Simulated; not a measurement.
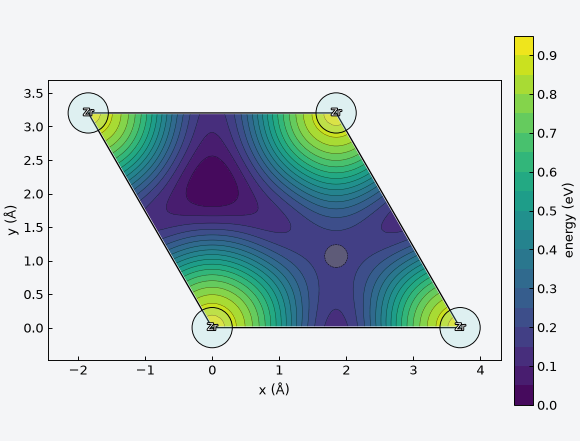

Energy landscape of Ge on a ZrS(111) slab cut from the Fm-3m phase (6 atoms of substrate and one adsorbate in a 1 × 1 cell). 
- One Ge atom a 1 × 1 cell is placed over a mesh of places on the rigid (1 1 1) surface, and only its height is relaxed.
- Places are given modulo a cell vector. The map is drawn in real space over the plane of the surface.
- The grid has 6 × 6 points.
- Energies: eV, counted from the lowest grid point.
- With one adsorbate in each 1 × 1 cell, its nearest image is 3.7 Å away, so neighbouring adsorbates interact.
- All numbers below come from DFT PBE, scalar-relativistic, plane waves, PAW.

Drawn: filled contours, labelled circles for the atoms of the top layer and small ones for the second layer, the outline of one cell of the plane. Between grid points the surface is interpolated. 

> Where are the wells?

The lowest grid point is at a threefold hollow over a third-layer Zr atom, (2/6, 4/6) of the cell vectors. The highest grid point, the top site over a surface Zr atom, (0/6, 0/6) of the cell vectors, lies 0.92 eV above the lowest. On the interpolated surface the easiest way out of the lowest well to its copy in the next cell or period passes a barrier of about 0.17 eV. At the lowest point the adsorbate has 3 Zr at 3.03 Å as nearest neighbours, at the highest 1 Zr at 2.70 Å. Its relaxed height above the top atom is 2.14 Å at the lowest and 2.70 Å at the highest point.

The values on the grid:

| place along a₂ ↓, place along a₁ → | 0/6 | 1/6 | 2/6 | 3/6 | 4/6 | 5/6 |
| --- | --- | --- | --- | --- | --- | --- |
| 5/6 | 0.74 | 0.47 | 0.13 | 0.13 | 0.47 | 0.74 |
| 4/6 | 0.36 | 0.13 | 0.00 | 0.13 | 0.36 | 0.50 |
| 3/6 | 0.13 | 0.13 | 0.13 | 0.13 | 0.21 | 0.21 |
| 2/6 | 0.36 | 0.47 | 0.36 | 0.21 | 0.17 | 0.21 |
| 1/6 | 0.74 | 0.74 | 0.50 | 0.21 | 0.21 | 0.50 |
| 0/6 | 0.92 | 0.74 | 0.36 | 0.13 | 0.36 | 0.74 |
